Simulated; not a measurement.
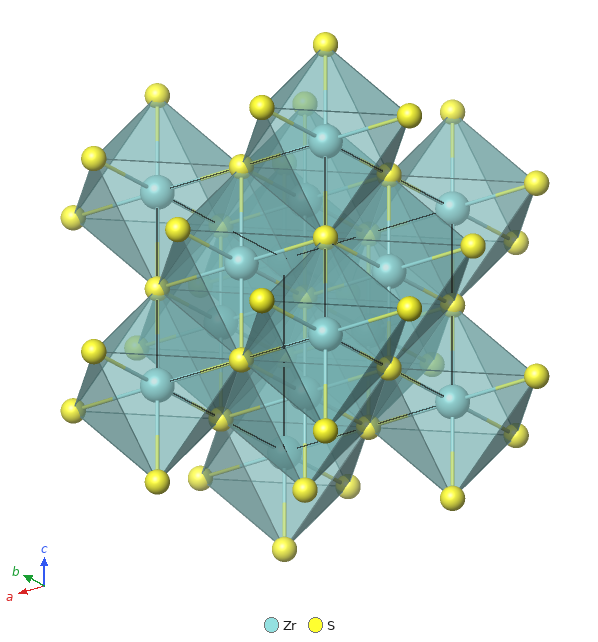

Crystal structure, polyhedral style, seen from a general direction. One conventional unit cell is framed, with atoms on its boundary repeated. A few atoms beyond the faces are included. Cell: a = 5.303 Å, b = 5.303 Å, c = 5.303 Å, α = 90.00°, β = 90.00°, γ = 90.00°.

What can be read from this drawing?

- It has the composition ZrS.
- Space group Fm-3m (No. 225), lattice face-centred cubic.
- Type of structure: rock salt (NaCl type).
- Counting shared atoms by their share gives 4 Zr, 4 S, or 8 atoms.
- The polyhedra are ZrS6 octahedra; they share corners and edges.
- Zr is linked to six S in an octahedral arrangement at about 2.7 Å. S is surrounded by six Zr in an octahedral arrangement at about 2.7 Å. Some metal-metal contacts may not be counted.
- The bonds build a three-dimensional framework.

It goes back to a structure as deposited in the Crystallography Open Database. The cell was then strained or its atoms displaced on purpose. A calculation with the program used it as input.

At this level of theory the run's own cell isn't at rest (stretched, at -6 GPa), so its distances can differ from those at equilibrium, the more so the softer the solid.

Run time: the r2SCAN single point behind this (2 atoms in its input) took 4.7 s of wall time on 2 threads of Intel Xeon 6975P-C (Granite Rapids), with a peak memory of 0.63 GiB. The command was `dft run input.yaml --threads 2 --pin off --max-ram 5120MiB --backend cpu --events-out ev --progress --plain --runs-dir out`. The host was shared, and the program was a development build.
